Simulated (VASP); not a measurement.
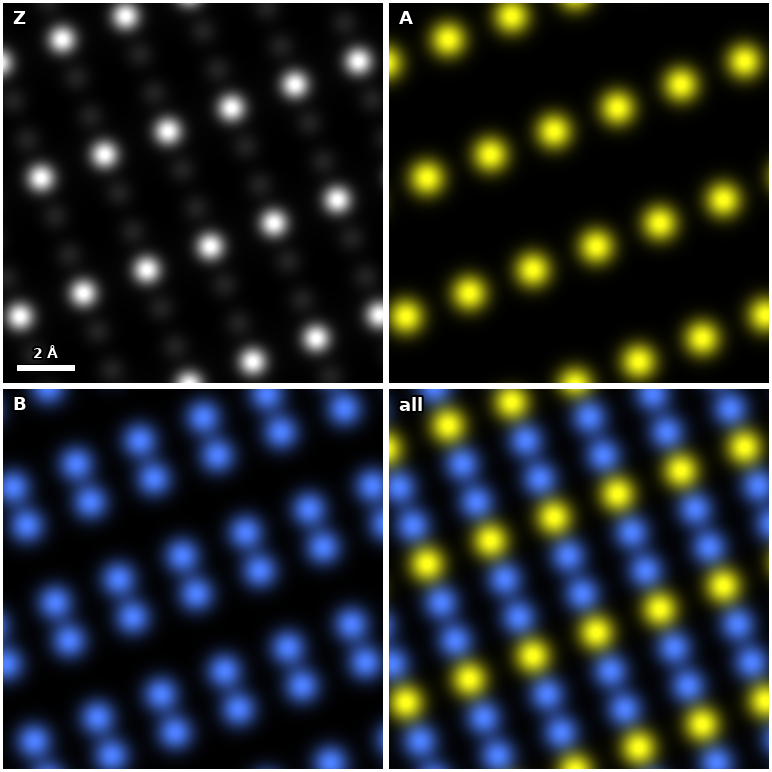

Mn2Au (I4/mmm, No. 139) along [110]. Panel Z: Simulation: incoherent imaging, intensity Z^1.8 per atom, probe width 0.77 Å, thin sample. The probe carries 15 % of its weight in a tail 2.5 times as wide. The other panels are simulated element maps (the number of atoms of one element along the beam, blurred by 1.0 Å; each on its own scale, no channelling); the last overlays them. Structure used: an entry of the Crystallography Open Database, as set up for an electronic-structure calculation.

Space group I4/mmm (No. 139). a = 3.328 Å, b = 3.328 Å, c = 8.539 Å, α = 90.00°, β = 90.00°, γ = 90.00°
| atom | site | symmetry | x | y | z |
| --- | --- | --- | --- | --- | --- |
| Au | 2a | 4/mmm | 0.0000 | 0.0000 | 0.0000 |
| Mn | 4e | 4mm | 0.5000 | 0.5000 | 0.1670 |

Which element does each lettered map show?

Answer. A: Au, B: Mn. The projected cell (2.35 × 4.27 Å, 90°) holds 3 columns: 2 of Mn and 1 of Au. No column is shared by two of the mapped elements.

Run time: the PBE single point behind this (3 atoms in its input) took 7 min (wall time) on one MPI rank of Intel Xeon Platinum 8488C (Sapphire Rapids). Launch command: `mpirun -np 1 vasp_std > vasp.out`. The host was shared, so the time is rough.
